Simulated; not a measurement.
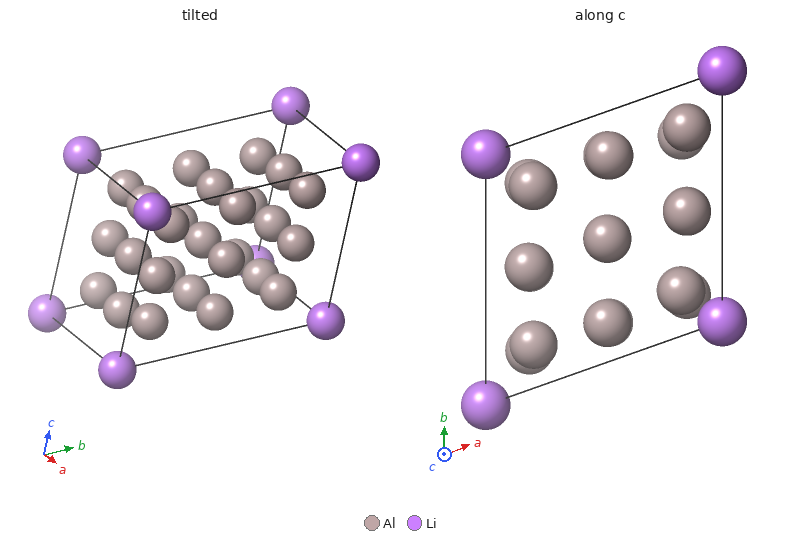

A spheres-only rendering, viewed slightly off an axis and along the c axis. Lines trace the edges of the simulation cell.

The formula is LiAl₂₇. All rotations and mirrors are lost; the group is P1. It has 28 atoms to the cell (1 Li, 27 Al).

Starting structure: a structure listed in the Materials Project, repeated into a supercell with a point defect put in. Later steps of the study changed the cell or its atoms. An electronic-structure calculation with the program was run on it.

Cost: a run of the PBE path search behind this (28 atoms in its input) took 3.5 min of wall time on 4 threads of Intel Xeon 6975P-C (Granite Rapids), with a peak memory of 2.9 GiB. The host was shared, and the program was a development build.
